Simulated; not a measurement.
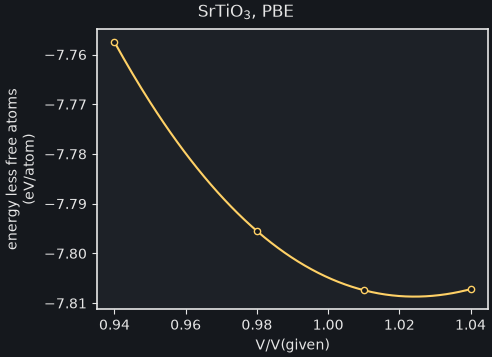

Plotted: energy less free atoms against V/V(given) for SrTiO₃, space group Pm-3m (No. 221).

Structure:
```cif
data_structure
_symmetry_space_group_name_H-M 'P 1'
_symmetry_Int_Tables_number 1
_cell_length_a 3.9050
_cell_length_b 3.9050
_cell_length_c 3.9050
_cell_angle_alpha 90.000
_cell_angle_beta 90.000
_cell_angle_gamma 90.000
_cell_volume 59.55
loop_
_atom_site_label
_atom_site_type_symbol
_atom_site_fract_x
_atom_site_fract_y
_atom_site_fract_z
_atom_site_occupancy
Sr1 Sr 0.00000 0.00000 0.00000 1
Ti1 Ti 0.50000 0.50000 0.50000 1
O1 O 0.00000 0.50000 0.50000 1
O2 O 0.50000 0.00000 0.50000 1
O3 O 0.50000 0.50000 0.00000 1
```

How it was computed, with an electronic-structure code: periodic Kohn-Sham DFT of a crystal at fixed atoms, scaled to the stated factor times the given cell; pressure positive in compression, energy less spherical unpolarised free atoms. Level: PBE.

method all-electron LAPW; relativity scalar; k mesh 7×7×7; occupations Fermi–Dirac; smearing width 0.05 eV; basis error target 1 (meV/atom); nucleus Gaussian.

V(given) is 11.91 Å³/atom.

From this curve and the settings, what does the calculation give for the pressure at the same points?

The pressure falls from 17.6 GPa at V/V(given) 0.94 to −2.5 GPa at 1.04, and changes sign near 1.02.

```json
{"V/V(given)": "0.94", "pressure (GPa)": "17.6"}
{"V/V(given)": "0.98", "pressure (GPa)": "8.3"}
{"V/V(given)": "1.01", "pressure (GPa)": "2.5"}
{"V/V(given)": "1.04", "pressure (GPa)": "-2.5"}
```

Time and hardware: 4 timed runs behind this (inputs of 5 atoms) needed 24 to 25 s of wall time each, on 2 threads of Arm Neoverse V1. Launch command: `dft run input.yaml --threads 2 --pin off --max-ram 6144MiB --backend cpu --events-out ev --progress --plain --runs-dir out`. The hosts were shared, so the times are rough. The program was a development build.
